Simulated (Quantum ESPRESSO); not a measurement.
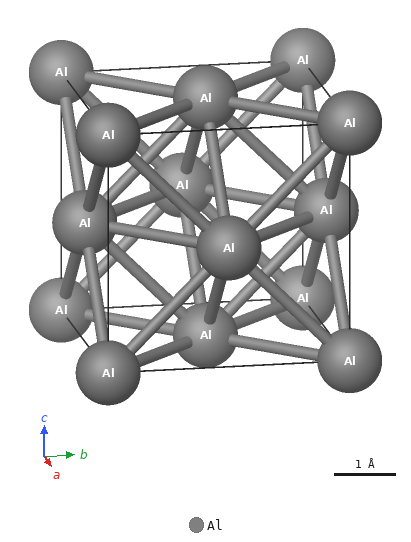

Figure 1. The input geometry (ball-and-stick view of the cell 4 times as large as that of the calculation, set on its symmetry axes, seen slightly off an axis). Near neighbours in the crystal (not all of them lie inside the picture): Al has 12 Al at 2.86 Å.

## Al: band-structure run (part 1 of 2)

- system: Al (Fm-3m, 1 atom in the cell)
- method: Kohn-Sham DFT of a periodic cell, PBE, PseudoDojo 0.4.1 SR PBE standard, no spin polarisation (Quantum ESPRESSO 7.5)

The structure derives from an entry of the Crystallography Open Database.

## What the program printed
```
This program is part of the open-source Quantum ESPRESSO suite
     for quantum simulation of materials; please cite
         "P. Giannozzi et al., J. Phys.:Condens. Matter 21 395502 (2009);
         "P. Giannozzi et al., J. Phys.:Condens. Matter 29 465901 (2017);
         "P. Giannozzi et al., J. Chem. Phys. 152 154105 (2020);
          URL
     in publications or presentations arising from this work. More details at

     Message from routine setup:
     using ibrav=0 with symmetry is DISCOURAGED, use correct ibrav instead

     G-vector sticks info
     --------------------
     sticks:   dense  smooth     PW     G-vecs:    dense   smooth      PW
     Sum         313     313    109                 3839     3839     749

     Using Slab Decomposition

     bravais-lattice index     =            0
     lattice parameter (alat)  =       5.4112  a.u.
     unit-cell volume          =     112.0408 (a.u.)^3
     number of atoms/cell      =            1
     number of atomic types    =            1
     number of electrons       =         3.00
     number of Kohn-Sham states=            6
     kinetic-energy cutoff     =      40.0000  Ry
     charge density cutoff     =     160.0000  Ry
     scf convergence threshold =      2.0E-10
     mixing beta               =       0.5000
     number of iterations used =            8  plain     mixing
     Exchange-correlation= PBE
                           (   1   4   3   4   0   0   0)

     celldm(1)=   5.411243  celldm(2)=   0.000000  celldm(3)=   0.000000
     celldm(4)=   0.000000  celldm(5)=   0.000000  celldm(6)=   0.000000

     crystal axes: (cart. coord. in units of alat)
               a(1) = (   0.000000   0.707107   0.707107 )
               a(2) = (   0.707107   0.000000   0.707107 )
               a(3) = (   0.707107   0.707107   0.000000 )

     reciprocal axes: (cart. coord. in units 2 pi/alat)
               b(1) = ( -0.707107  0.707107  0.707107 )
               b(2) = (  0.707107 -0.707107  0.707107 )
               b(3) = (  0.707107  0.707107 -0.707107 )

     PseudoPot. # 1 for Al read from file:
     Al.upf
     Pseudo is Norm-conserving + core correction, Zval =  3.0
     Generated using ONCVPSP code by D. R. Hamann
     Using radial grid of 1876 points,  6 beta functions with:
                l(1) =   0
                l(2) =   0
                l(3) =   1
                l(4) =   1
                l(5) =   2
                l(6) =   2

     atomic species   valence    mass     pseudopotential
     Al                3.00    26.98150     Al( 1.00)

     48 Sym. Ops., with inversion, found

   Cartesian axes

     site n.     atom                  positions (alat units)
         1        Al     tau(   1) = (   0.0000000   0.0000000   0.0000000  )

     number of k points=    56  Fermi-Dirac smearing, width (Ry)=  0.0037
                       cart. coord. in units 2pi/alat
        k(    1) = (   0.0000000   0.0000000   0.0000000), wk =   0.0015026
        k(    2) = (   0.0642824   0.0642824  -0.0642824), wk =   0.0120210
        k(    3) = (   0.1285649   0.1285649  -0.1285649), wk =   0.0120210
        k(    4) = (   0.1928473   0.1928473  -0.1928473), wk =   0.0120210
        k(    5) = (   0.2571297   0.2571297  -0.2571297), wk =   0.0120210
        k(    6) = (   0.3214122   0.3214122  -0.3214122), wk =   0.0120210
        k(    7) = (   0.1285649   0.0000000  -0.0000000), wk =   0.0090158
        k(    8) = (   0.1928473   0.0642824  -0.0642824), wk =   0.0360631
        k(    9) = (   0.2571297   0.1285649  -0.1285649), wk =   0.0360631
        k(   10) = (   0.3214122   0.1928473  -0.1928473), wk =   0.0360631
        k(   11) = (   0.3856946   0.2571297  -0.2571297), wk =   0.0360631
        k(   12) = (  -0.2571297  -0.3856946   0.3856946), wk =   0.0360631
        k(   13) = (  -0.1928473  -0.3214122   0.3214122), wk =   0.0360631
        k(   14) = (  -0.1285649  -0.2571297   0.2571297), wk =   0.0360631
        k(   15) = (  -0.0642824  -0.1928473   0.1928473), wk =   0.0360631
        k(   16) = (  -0.0000000  -0.1285649   0.1285649), wk =   0.0180316
        k(   17) = (   0.2571297   0.0000000  -0.0000000), wk =   0.0090158
        k(   18) = (   0.3214122   0.0642824  -0.0642824), wk =   0.0360631
        k(   19) = (   0.3856946   0.1285649  -0.1285649), wk =   0.0360631
        k(   20) = (   0.4499770   0.1928473  -0.1928473), wk =   0.0360631
        k(   21) = (  -0.1928473  -0.4499770   0.4499770), wk =   0.0360631
        k(   22) = (  -0.1285649  -0.3856946   0.3856946), wk =   0.0360631
        k(   23) = (  -0.0642824  -0.3214122   0.3214122), wk =   0.0360631
        k(   24) = (   0.0000000  -0.2571297   0.2571297), wk =   0.0180316
        k(   25) = (   0.3856946   0.0000000  -0.0000000), wk =   0.0090158
        k(   26) = (   0.4499770   0.0642824  -0.0642824), wk =   0.0360631
        k(   27) = (   0.5142595   0.1285649  -0.1285649), wk =   0.0360631
        k(   28) = (  -0.1285649  -0.5142595   0.5142595), wk =   0.0360631
        k(   29) = (  -0.0642824  -0.4499770   0.4499770), wk =   0.0360631
        k(   30) = (  -0.0000000  -0.3856946   0.3856946), wk =   0.0180316
        k(   31) = (   0.5142595   0.0000000  -0.0000000), wk =   0.0090158
        k(   32) = (   0.5785419   0.0642824  -0.0642824), wk =   0.0360631
        k(   33) = (  -0.0642824  -0.5785419   0.5785419), wk =   0.0360631
        k(   34) = (  -0.0000000  -0.5142595   0.5142595), wk =   0.0180316
        k(   35) = (   0.6428243  -0.0000000   0.0000000), wk =   0.0090158
        k(   36) = (  -0.0000000  -0.6428243   0.6428243), wk =   0.0180316
        k(   37) = (   0.2571297   0.1285649   0.0000000), wk =   0.0360631
        k(   38) = (   0.3214122   0.1928473  -0.0642824), wk =   0.0721262
        k(   39) = (   0.3856946   0.2571297  -0.1285649), wk =   0.0721262
        k(   40) = (  -0.2571297  -0.3856946   0.5142595), wk =   0.0721262
        k(   41) = (   0.3856946   0.1285649  -0.0000000), wk =   0.0360631
        k(   42) = (   0.4499770   0.1928473  -0.0642824), wk =   0.0721262
        k(   43) = (  -0.1928473  -0.4499770   0.5785419), wk =   0.0721262
        k(   44) = (  -0.1285649  -0.3856946   0.5142595), wk =   0.0721262
        k(   45) = (  -0.0642824  -0.3214122   0.4499770), wk =   0.0721262
        k(   46) = (   0.0000000  -0.2571297   0.3856946), wk =   0.0360631
        k(   47) = (   0.5142595   0.1285649   0.0000000), wk =   0.0360631
        k(   48) = (  -0.1285649  -0.5142595   0.6428243), wk =   0.0721262
        k(   49) = (  -0.0642824  -0.4499770   0.5785419), wk =   0.0721262
        k(   50) = (   0.0000000  -0.3856946   0.5142595), wk =   0.0360631
        k(   51) = (  -0.0642824  -0.5785419   0.7071068), wk =   0.0360631
        k(   52) = (  -0.0000000  -0.5142595   0.6428243), wk =   0.0360631
        k(   53) = (  -0.1928473  -0.4499770   0.7071068), wk =   0.0360631
        k(   54) = (  -0.1285649  -0.3856946   0.6428243), wk =   0.0721262
        k(   55) = (  -0.0642824  -0.4499770   0.7071068), wk =   0.0360631
        k(   56) = (   0.0000000  -0.3856946   0.6428243), wk =   0.0360631

     Dense  grid:     3839 G-vectors     FFT dimensions: (  24,  24,  24)

     Initial potential from superposition of free atoms

     starting charge       2.9976, renormalised to       3.0000
     Starting wfcs are    4 randomized atomic wfcs +    2 random wfcs

     Self-consistent Calculation

     iteration #  1     ecut=    40.00 Ry     beta= 0.50
     Davidson diagonalization with overlap
     ethr =  1.00E-02,  avg # of iterations =  6.0

     Threshold (ethr) on eigenvalues was too large:
     Diagonalizing with lowered threshold

     Davidson diagonalization with overlap
     ethr =  1.94E-04,  avg # of iterations =  3.9

     total energy              =      -4.63618306 Ry
     estimated scf accuracy    <       0.00573670 Ry

     iteration #  2     ecut=    40.00 Ry     beta= 0.50
     Davidson diagonalization with overlap
     ethr =  1.91E-04,  avg # of iterations =  1.0

     total energy              =      -4.63585850 Ry
     estimated scf accuracy    <       0.00128828 Ry

     iteration #  3     ecut=    40.00 Ry     beta= 0.50
     Davidson diagonalization with overlap
     ethr =  4.29E-05,  avg # of iterations =  1.6

     total energy              =      -4.63589010 Ry
     estimated scf accuracy    <       0.00000183 Ry

     iteration #  4     ecut=    40.00 Ry     beta= 0.50
     Davidson diagonalization with overlap
     ethr =  6.11E-08,  avg # of iterations =  4.8

     total energy              =      -4.63589254 Ry
     estimated scf accuracy    <       0.00000001 Ry

     iteration #  5     ecut=    40.00 Ry     beta= 0.50
     Davidson diagonalization with overlap
     ethr =  3.66E-10,  avg # of iterations =  2.6

     total energy              =      -4.63589256 Ry
     estimated scf accuracy    <          5.7E-10 Ry

     iteration #  6     ecut=    40.00 Ry     beta= 0.50
     Davidson diagonalization with overlap
     ethr =  1.90E-11,  avg # of iterations =  1.7

     End of self-consistent calculation

          k = 0.0000 0.0000 0.0000 (   531 PWs)   bands (ev):

    -3.2297  20.4427  20.4427  21.8719  21.8719  21.8719

          k = 0.0643 0.0643-0.0643 (   495 PWs)   bands (ev):

    -3.0061  17.5249  19.7935  19.7935  22.5611  22.8609

          k = 0.1286 0.1286-0.1286 (   489 PWs)   bands (ev):

    -2.3373  13.8853  19.0607  19.0607  22.3348  23.6802

          k = 0.1928 0.1928-0.1928 (   483 PWs)   bands (ev):

    -1.2294  10.4639  18.6525  18.6525  22.1253  22.1480

          k = 0.2571 0.2571-0.2571 (   483 PWs)   bands (ev):

     0.3077   7.3632  18.6085  18.6085  20.7239  20.7240

          k = 0.3214 0.3214-0.3214 (   470 PWs)   bands (ev):

     2.2596   4.6253  18.9366  18.9366  19.6486  19.6487

          k = 0.1286 0.0000-0.0000 (   495 PWs)   bands (ev):

    -2.9316  18.5329  18.5329  18.8404  21.2115  24.2108

          k = 0.1928 0.0643-0.0643 (   494 PWs)   bands (ev):

    -2.4115  15.2056  17.6085  18.9512  21.5451  22.1827

          k = 0.2571 0.1286-0.1286 (   486 PWs)   bands (ev):

    -1.4504  11.7349  17.0537  18.6108  19.9132  23.6779

          k = 0.3214 0.1928-0.1928 (   486 PWs)   bands (ev):

    -0.0569   8.5364  16.8749  18.2729  18.5173  23.1854

          k = 0.3857 0.2571-0.2571 (   478 PWs)   bands (ev):

     1.7562   5.6814  17.0487  17.0749  18.7360  22.0128

          k =-0.2571-0.3857 0.3857 (   477 PWs)   bands (ev):

     3.1815   3.9943  16.1915  17.6543  19.3604  21.1925

          k =-0.1928-0.3214 0.3214 (   477 PWs)   bands (ev):

     1.1063   6.5907  15.7274  18.6110  20.3688  20.7425

          k =-0.1286-0.2571 0.2571 (   483 PWs)   bands (ev):

    -0.5687   9.5606  15.6617  19.9121  20.6841  21.7367

          k =-0.0643-0.1928 0.1928 (   485 PWs)   bands (ev):

    -1.8193  12.8387  16.0095  20.8307  21.6440  23.3347

          k =-0.0000-0.1286 0.1286 (   493 PWs)   bands (ev):

    -2.6342  16.0448  17.0460  21.0225  22.1767  23.2620

          k = 0.2571 0.0000-0.0000 (   488 PWs)   bands (ev):

    -2.0410  16.5341  16.5341  16.6737  19.4882  19.8566

          k = 0.3214 0.0643-0.0643 (   482 PWs)   bands (ev):

    -1.2295  13.3227  15.8412  17.1346  17.4093  20.3820

          k = 0.3857 0.1286-0.1286 (   483 PWs)   bands (ev):

     0.0156  10.0882  15.5297  15.5300  17.1815  22.4996

          k = 0.4500 0.1928-0.1928 (   474 PWs)   bands (ev):

     1.6826   7.1420  14.1269  15.5997  17.3332  24.7364

          k =-0.1928-0.4500 0.4500 (   473 PWs)   bands (ev):

     3.7427   4.5630  13.1201  16.0512  17.8587  23.8181

          k =-0.1286-0.3857 0.3857 (   479 PWs)   bands (ev):

     2.3309   6.2232  12.5280  16.8843  18.7781  23.2505

          k =-0.0643-0.3214 0.3214 (   487 PWs)   bands (ev):

     0.5257   9.0078  12.3907  18.0960  20.0750  23.0269

          k = 0.0000-0.2571 0.2571 (   485 PWs)   bands (ev):

    -0.8620  11.6802  13.1162  19.6707  21.6945  23.8374
```

Timing: the PBE band structure behind this took 6.5 s (wall time) on one thread of Intel Xeon Platinum 8259CL (Skylake/Cascade Lake). The host was shared with other jobs.
